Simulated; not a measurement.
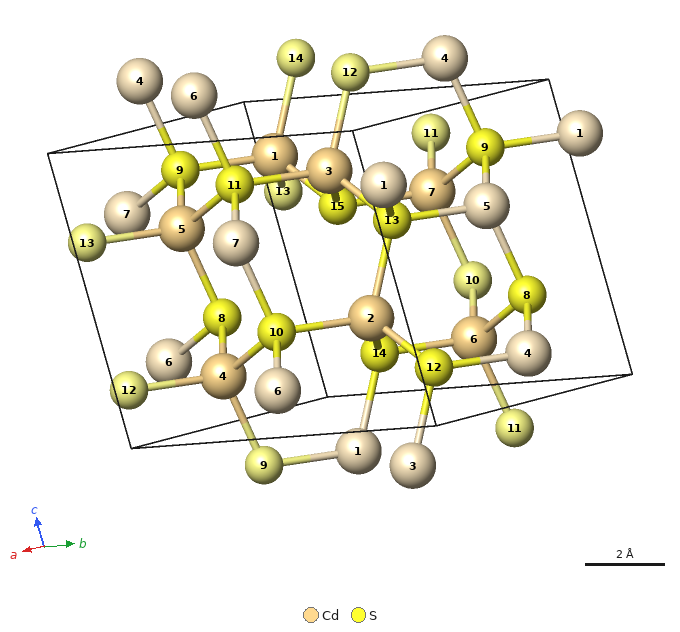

*The structure as given in the input (ball-and-stick view of the cell of the calculation, seen at an oblique angle; neighbours outside the cell are drawn fainter; atoms are numbered from 1 in the order of the input).*

Near neighbours in the crystal (not all of them lie inside the picture): Cd has 4 S at 2.57 Å; S has 3 Cd at 2.57 Å; S has 4 Cd at 2.57 Å.

# Geometry relaxation, with input and output: Cd7S8 (part 1 of 2)

Cd7S8 (defect cell, 15 atoms in the cell), computed with DFT PBE, scalar-relativistic, plane waves, PAW, no spin polarisation.

The structure derives from an entry of the Crystallography Open Database. It belongs to a series of runs on one base structure; here: Cd vacancy, atoms relaxed. Figures and captions count atoms from 1; the log counts them from 0 in places.

Log
```
Warning: output.stress: scf.convergence.dr2_threshold = 1e-7 eV (the SCF's general default) is looser than the 1.5e-9 eV advised for a printed stress (1e-10 eV for each atom of the cell: 15). What an SCF threshold leaves in a stress goes as its square root, and in the free energy as the threshold itself, and one threshold admits the most on a small cell: of the crystals measured, under no hybrid functional and no lock of the moments, on runs that ended without the residual-converged pass, on stresses that held no estimate of that error, the worst erred by over 100 MPa in a component at 1e-7 eV an atom and by under 5 at 1e-10. Every solve of this run answers to scf.convergence.dr2_threshold, and the tensor of one is reported: a single SCF on the reported geometry and on this run's grids (its basis.xc_grid and basis.ecutrho_ratio typed), with scf.convergence.dr2_threshold at 1.5e-9 eV or tighter, prints it and tightens no other solve. Else set scf.convergence.dr2_threshold to 1.5e-9 eV or tighter. The threshold is an SCF's pass mark: one that does not reach it within its budget of iterations ends unconverged, or closes short of it on a stop that the run arms, and scf.convergence.dr2_threshold's page says what that costs each kind of run
Engine: dft, x86_64-unknown-linux-gnu
Pseudopotentials: kind: paw
Pseudopotential: Cd, paw, valence charge 20, recommended cutoff 420 eV (normal), Cd.paw
Pseudopotential: S, paw, valence charge 6, recommended cutoff 420 eV (normal), S.paw
Functional definition: PBE
  parameter kappa = 0.804
  parameter beta = 0.06672455060314922
  exchange = pbe_x(kappa = kappa, mu = beta*pi^2/3)
  correlation = pbe_c(beta = beta)
Crystal: 15 atoms, lattice volume = 416.658 Å³
Basis set: ecut = 420 eV, 8133 PW (Γ), exchange–correlation on 108×108×120 points (8 copies of the dense FFT grid, shifted against one another)
Bands: 113, of which v1, the nominal top of the filled ones, is band 94 counted from 1 (93 counted from 0)
Symmetry: 2 space group operations
Space group: Cm (ITA 8), of the structure as read, at distance tolerance 7.5e-5 Å
k-points: 24 of 64 (time reversal used)
Non-local potential: Cd, projectors of the file, l = 0: 3, l = 1: 2, l = 2: 2, l = 3: 1
Non-local potential: S, projectors of the file, l = 0: 2, l = 1: 2, l = 2: 2
PAW form: soft (Blöchl's): semilocal exchange-correlation on the pseudo side does not see the compensation charge
PAW one-centre angular grid: Cd, 590 points (default); XC on 64 Gauss nodes
PAW one-centre angular grid: S, 110 points (default); XC on 64 Gauss nodes
Initial density: superposition of atomic densities (neutral atoms: chi_scale 0, normalization atom), corrected by the library's trained network
Initial wavefunctions: pseudopotential atomic-orbital guess
Functional: x = pbe(κ = 0.804, μ = 0.2195149727645171), c = pbe(β = 0.06672455060314922)
SCF iter   1: F=—  HF=-65004.056778 eV  |F-HF|=—  |Δ(HF+E_count)|=         —  Δρ=1.93e-3  dr2=3.94e-2  ethr=1.77e-3  ⟨swp⟩=6.0  Hψ=9637  notcnv=0  defer=106
preconditioner: auto → LDOS  [metal: Δε(μ)=0.006 eV  Ē_g=10.860 eV  σ=0.050 eV  W_gap=0.07  n_scr=94 (ndim 8)  ℏωp=20.9 eV  f_vac=0.159  D(μ)=15.17/eV (n_scr^D=122)  β→1.0]
SCF iter   2: F=—  HF=-65004.058459 eV  |F-HF|=—  |Δ(HF+E_count)|=   1.68e-3  Δρ=8.87e-4  dr2=5.70e-3  ethr=2.10e-5  ⟨swp⟩=2.3  Hψ=4716  notcnv=0  defer=262
SCF iter   3: F=—  HF=-65004.057907 eV  |F-HF|=—  |Δ(HF+E_count)|=   5.52e-4  Δρ=5.42e-4  dr2=3.32e-3  ethr=3.03e-6  ⟨swp⟩=2.0  Hψ=3939  notcnv=0  defer=262
SCF iter   4: F=—  HF=-65004.057623 eV  |F-HF|=—  |Δ(HF+E_count)|=   2.83e-4  Δρ=2.44e-4  dr2=6.77e-4  ethr=1.77e-6  ⟨swp⟩=2.5  Hψ=3555  notcnv=0  defer=262
SCF iter   5: F=—  HF=-65004.057558 eV  |F-HF|=—  |Δ(HF+E_count)|=   6.56e-5  Δρ=1.15e-4  dr2=1.35e-4  ethr=3.60e-7  ⟨swp⟩=2.0  Hψ=2994  notcnv=0  defer=262
SCF iter   6: F=—  HF=-65004.057550 eV  |F-HF|=—  |Δ(HF+E_count)|=   7.90e-6  Δρ=5.64e-5  dr2=3.54e-5  ethr=7.18e-8  ⟨swp⟩=2.0  Hψ=2988  notcnv=0  defer=262
SCF iter   7: F=-65004.057540 eV  HF=-65004.057546 eV  |F-HF|=5.98e-6  |Δ(HF+E_count)|=   3.91e-6  Δρ=2.62e-5  dr2=7.43e-6  ethr=5.32e-9  ⟨swp⟩=16.9  Hψ=23469  notcnv=0
SCF 1 converged in 7 iterations: F = -65004.057540 eV  dr2 = 7.43e-6
  Residual-converged pass: ⟨swp⟩=1.0  Hψ=2809  notcnv=0  max |occ|·‖R‖ = 7.0e-9 eV (tolerance 1.0e-8 eV)  dr2=7.43e-6  dr2_onsite=8.99e-8  max |Δocc| = 1.3e-10
  greatest PAW one-centre occupation: 1.000 electrons in one spin orbital (limit 2), on the Cd atom at site 2 (counted from 0), in its partial waves of l = 0
relax step   1: F+E_penalty+E_count = -65004.05754010 eV  Δ(F+E_penalty+E_count) = +0.000e0 eV  max|allowed force component| = 2.805e-1 eV/Å  Δτ_max = 0.0000 Å  (7 SCF iters, dr2 threshold 1.00e-5 eV, accepted)
Initial density: handed on by an earlier stage of this run
Initial wavefunctions: those handed on with the density
iter 1 solved again at ethr=9.67e-6 eV; its pass at ethr=3.10e-3 eV (dr2=1.82e-2 eV) is discarded
SCF iter   1: F=—  HF=-65004.108534 eV  |F-HF|=—  |Δ(HF+E_count)|=         —  Δρ=2.76e-3  dr2=1.96e-2  ethr=9.67e-6  ⟨swp⟩=2.0  Hψ=7970  notcnv=0  defer=269
preconditioner: auto → LDOS  [metal: Δε(μ)=0.000 eV  Ē_g=10.874 eV  σ=0.050 eV  W_gap=0.00  n_scr=94 (ndim 8)  ℏωp=20.9 eV  f_vac=0.158  D(μ)=15.52/eV (n_scr^D=124)  β→1.0]
SCF iter   2: F=—  HF=-65004.108355 eV  |F-HF|=—  |Δ(HF+E_count)|=   1.79e-4  Δρ=1.43e-3  dr2=1.20e-2  ethr=9.67e-6  ⟨swp⟩=2.2  Hψ=4646  notcnv=0  defer=269
SCF iter   3: F=—  HF=-65004.104933 eV  |F-HF|=—  |Δ(HF+E_count)|=   3.42e-3  Δρ=4.22e-4  dr2=1.51e-3  ethr=6.38e-6  ⟨swp⟩=2.0  Hψ=3841  notcnv=0  defer=269
SCF iter   4: F=—  HF=-65004.104652 eV  |F-HF|=—  |Δ(HF+E_count)|=   2.81e-4  Δρ=2.06e-4  dr2=4.13e-4  ethr=8.02e-7  ⟨swp⟩=2.0  Hψ=2993  notcnv=0  defer=269
SCF iter   5: F=—  HF=-65004.104618 eV  |F-HF|=—  |Δ(HF+E_count)|=   3.42e-5  Δρ=1.15e-4  dr2=1.28e-4  ethr=2.20e-7  ⟨swp⟩=2.0  Hψ=3815  notcnv=0  defer=269
SCF iter   6: F=—  HF=-65004.104594 eV  |F-HF|=—  |Δ(HF+E_count)|=   2.31e-5  Δρ=3.25e-5  dr2=1.30e-5  ethr=6.81e-8  ⟨swp⟩=2.8  Hψ=4154  notcnv=0  defer=269
SCF iter   7: F=—  HF=-65004.104594 eV  |F-HF|=—  |Δ(HF+E_count)|=   4.68e-7  Δρ=2.02e-5  dr2=4.92e-6  ethr=2.62e-9  ⟨swp⟩=15.0  Hψ=19571  notcnv=0
SCF iter   8: F=-65004.104592 eV  HF=-65004.104594 eV  |F-HF|=1.68e-6  |Δ(HF+E_count)|=   2.26e-7  Δρ=1.19e-5  dr2=1.88e-6  ethr=2.62e-9  ⟨swp⟩=9.0  Hψ=16087  notcnv=0
SCF 2 converged in 8 iterations: F = -65004.104592 eV  dr2 = 1.88e-6
  greatest PAW one-centre occupation: 1.000 electrons in one spin orbital (limit 2), on the Cd atom at site 5 (counted from 0), in its partial waves of l = 0
relax step   2: F+E_penalty+E_count = -65004.10459201 eV  Δ(F+E_penalty+E_count) = -4.705e-2 eV  max|allowed force component| = 3.698e-2 eV/Å  Δτ_max = 0.0475 Å  (8 SCF iters, dr2 threshold 4.92e-6 eV, accepted)
SCF iter   1: F=—  HF=-65004.106171 eV  |F-HF|=—  |Δ(HF+E_count)|=         —  Δρ=7.27e-4  dr2=1.58e-3  ethr=1.13e-5  ⟨swp⟩=3.0  Hψ=5331  notcnv=0  defer=269
preconditioner: auto → LDOS  [metal: Δε(μ)=0.004 eV  Ē_g=10.866 eV  σ=0.050 eV  W_gap=0.05  n_scr=94 (ndim 8)  ℏωp=20.9 eV  f_vac=0.157  D(μ)=15.54/eV (n_scr^D=124)  β→1.0]
SCF iter   2: F=—  HF=-65004.106244 eV  |F-HF|=—  |Δ(HF+E_count)|=   7.26e-5  Δρ=3.57e-4  dr2=8.98e-4  ethr=8.42e-7  ⟨swp⟩=2.0  Hψ=4830  notcnv=0  defer=269
SCF iter   3: F=—  HF=-65004.106036 eV  |F-HF|=—  |Δ(HF+E_count)|=   2.08e-4  Δρ=1.34e-4  dr2=1.88e-4  ethr=4.78e-7  ⟨swp⟩=2.1  Hψ=3843  notcnv=0  defer=269
SCF iter   4: F=—  HF=-65004.106006 eV  |F-HF|=—  |Δ(HF+E_count)|=   2.98e-5  Δρ=6.97e-5  dr2=5.71e-5  ethr=9.98e-8  ⟨swp⟩=2.0  Hψ=2921  notcnv=0  defer=269
SCF iter   5: F=—  HF=-65004.105910 eV  |F-HF|=—  |Δ(HF+E_count)|=   9.59e-5  Δρ=3.78e-5  dr2=1.61e-5  ethr=3.04e-8  ⟨swp⟩=2.0  Hψ=2959  notcnv=0  defer=269
SCF iter   6: F=—  HF=-65004.105908 eV  |F-HF|=—  |Δ(HF+E_count)|=   1.94e-6  Δρ=1.12e-5  dr2=1.30e-6  ethr=8.58e-9  ⟨swp⟩=2.0  Hψ=2943  notcnv=0  defer=269
SCF iter   7: F=—  HF=-65004.105908 eV  |F-HF|=—  |Δ(HF+E_count)|=   2.94e-8  Δρ=6.73e-6  dr2=5.22e-7  ethr=6.91e-10  ⟨swp⟩=2.3  Hψ=3909  notcnv=0  defer=269
SCF iter   8: F=—  HF=-65004.105908 eV  |F-HF|=—  |Δ(HF+E_count)|=   3.06e-8  Δρ=3.45e-6  dr2=1.31e-7  ethr=2.77e-10  ⟨swp⟩=2.0  Hψ=2671  notcnv=0  defer=269
SCF iter   9: F=-65004.105908 eV  HF=-65004.105908 eV  |F-HF|=1.63e-8  |Δ(HF+E_count)|=   1.59e-8  Δρ=1.51e-6  dr2=2.21e-8  ethr=5.32e-11  ⟨swp⟩=13.4  Hψ=16468  notcnv=0
SCF 3 converged in 9 iterations: F = -65004.105908 eV  dr2 = 2.21e-8
relax step   3: F+E_penalty+E_count = -65004.10590818 eV  Δ(F+E_penalty+E_count) = -1.316e-3 eV  max|allowed force component| = 1.379e-2 eV/Å  Δτ_max = 0.0146 Å  (9 SCF iters, accepted)
```

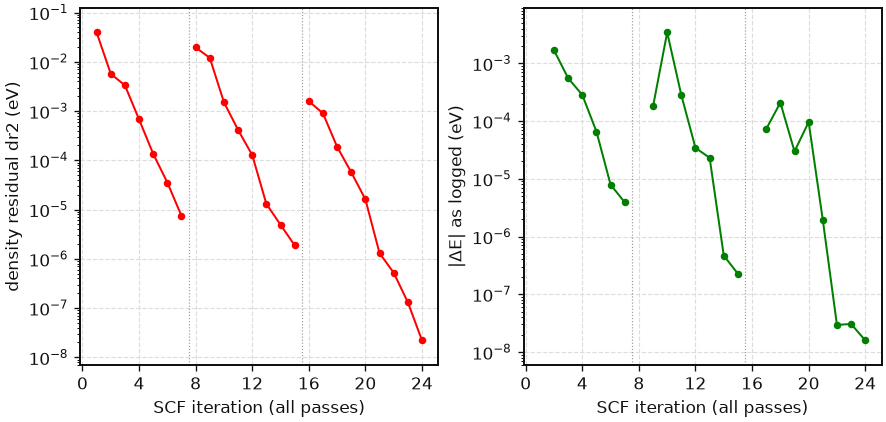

*Convergence of the self-consistent field: density residual dr2 and size of the energy change against the SCF iteration. The dotted lines part the SCF passes of the relaxation: geometry steps, rejected trials and re-solves on a re-selected basis.*

The passes take 7, 8 and 9 iterations.

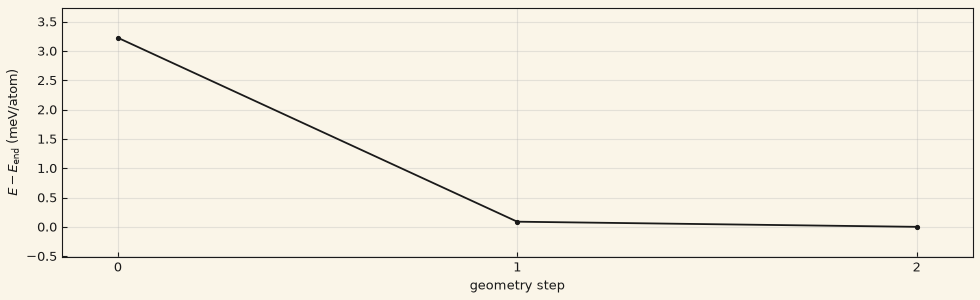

*Progress of the relaxation, step by step (the first geometry is step 0 here and step 1 in the log).*

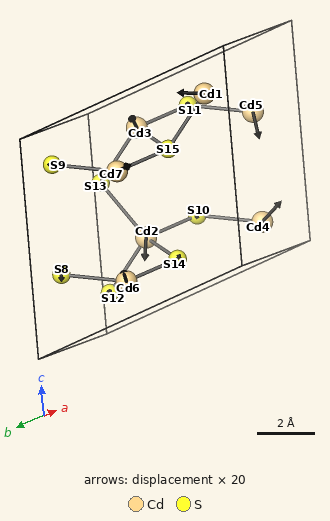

*The starting structure with the displacements as black arrows, magnified 20 times (ball-and-stick view of the cell of the calculation, seen at an oblique angle).*

The largest moves, 0.052 Å, are those of Cd4, Cd5 and Cd6. By element the largest moves are Cd 0.052 Å, S 0.014 Å. The cell doesn't change. Among the contacts that change: Cd5–S8 2.565 → 2.528 Å, Cd4–S12 2.572 → 2.545 Å, Cd1–S14 2.565 → 2.539 Å, Cd1–S13 2.565 → 2.590 Å. Among the angles that change: S10–Cd6–S11 109.8° → 107.5°, Cd2–S13–Cd5 109.2° → 106.9°, S12–Cd2–S14 109.8° → 112.0°. The energy falls by 3.2 meV per atom in 2 geometry steps. Largest force component: 0.28 eV/Å at the start, 0.014 eV/Å at the end. (Atoms are counted from 1 in the order of the input.)

```
SCF converged after 9 iterations
Free energy (F): -65004.105908 eV
Harris-Foulkes:  -65004.105908 eV  (|F-HF|=1.63e-8)
Internal energy: -65004.086544 eV  (E = F + TS)
E sigma→0 (E₀):  -65004.096226 eV
Entropy (-TS):   -0.019364 eV (-1.291 meV/atom)
Fermi energy:    4.960959 eV
--- Per-component energies (eV) ---
  E_band       = -3841.351435
  E_kinetic    = 4372.846788
  E_local      = -30858.492100  (includes V_loc(G=0)·N_el)
  E_nonlocal   = 463.646622
  E_hartree    = 14120.649996
  E_xc         = -2005.612441
  E_vxc        = -2239.211930  (∫ρ·V_xc dr)
  E_paw        = -33385.951055  (= ΣΔE_a)
  E_vpaw       = -3821.435333  (= ΣTr[D̂ρ^β])
  E_aug_tail   = 0.000107  (compensation charges beyond the density's cutoff)
  E_ewald      = -17711.174462
  E_smearing   = -0.019364  (= −TS)
  E_closure    = 0.000000  (closes the sum)
  Σ components = -65004.105908   (vs F -65004.105908, Δ=0.00e0)
--- Forces (eV/Å), atoms counted from 1 ---
  atom   1  Cd     0.00169851     0.00194355    -0.00659320
  atom   2  Cd     0.00000000    -0.00528957     0.00552506
  atom   3  Cd    -0.00169851     0.00194355    -0.00659320
  atom   4  Cd     0.00084350    -0.00169243     0.00973579
  atom   5  Cd     0.00000000     0.00562533     0.00050445
  atom   6  Cd    -0.00084350    -0.00169243     0.00973579
  atom   7  Cd     0.00000000    -0.00076869    -0.01378712
  atom   8  S     -0.00000000    -0.00736812    -0.00487980
  atom   9  S     -0.00053211    -0.00224780     0.00829198
  atom  10  S     -0.00000000     0.00549299    -0.00878113
  atom  11  S      0.00053211    -0.00224780     0.00829198
  atom  12  S      0.00337581    -0.00104565    -0.00735433
  atom  13  S     -0.00000000     0.00255524     0.00063784
  atom  14  S     -0.00337581    -0.00104565    -0.00735433
  atom  15  S     -0.00000000     0.00586750     0.01262627
  max |Σ_I F_I| component: 3.00e-5 eV/Å
--- Stress (GPa, compression-positive) ---
       -1.184830      -0.000000      -0.000000
       -0.000000      -1.187874      -0.008321
       -0.000000      -0.008321      -0.983814
  P = ⅓ Tr σ = -1.1188 GPa (-11.188 kbar)
--- Band table (eV; the first three rows and the last of 24) ---
  k-point 0: bands = ["-96.1207", "-96.1160", "-96.1160", "-96.1136", "-96.0991", "-96.0991", "-96.0942", "-57.1940", "-57.1916", "-57.1868", "-57.1866", "-57.1859", "-57.1859", "-57.1857", "-57.1839", "-57.1826", "-57.1800", "-57.1799", "-57.1769", "-57.1716", "-57.1716", "-57.1674", "-57.1663", "-57.1663", "-57.1652", "-57.1636", "-57.1634", "-57.1585", "-6.8415", "-6.5356", "-6.4940", "-6.4818", "-6.3699", "-6.2942", "-6.2896", "-6.2246", "-2.3891", "-2.3803", "-2.3790", "-2.3269", "-2.3230", "-2.2928", "-2.2899", "-2.2818", "-2.2718", "-2.2596", "-2.2239", "-2.2108", "-2.1882", "-2.1830", "-2.1395", "-2.0865", "-2.0850", "-2.0792", "-2.0638", "-2.0587", "-2.0269", "-2.0221", "-1.9881", "-1.9854", "-1.9817", "-1.9624", "-1.9614", "-1.9445", "-1.7672", "-1.7470", "-1.7390", "-1.6787", "-1.6745", "-1.6335", "-1.6115", "1.1945", "1.2515", "1.2935", "1.3190", "1.3865", "1.7544", "2.7515", "3.1320", "3.5574", "3.9191", "3.9332", "3.9395", "3.9727", "3.9854", "4.0310", "4.1298", "4.1774", "4.4373", "4.4957", "4.6863", "4.6943", "5.1931", "5.2140", "5.2205", "6.6298", "8.1357", "8.6700", "8.7713", "8.8755", "8.9855", "9.1528", "9.9618", "10.4903", "10.6430", "10.6610", "10.9084", "11.3626", "11.8662", "11.9418", "12.2543", "12.3183", "12.4518"]
```

Run time: the PBE relaxation behind this (15 atoms in its input) took 39 s of wall time on 4 threads of AMD EPYC 9R45 (Zen 5), with a peak memory of 1.7 GiB. Command: `dft run input.yaml --threads 4 --pin off --max-ram 9216MiB --backend cpu --events-out ev --progress --plain --runs-dir out`. The host was shared, so the time is rough. The program was a development build.
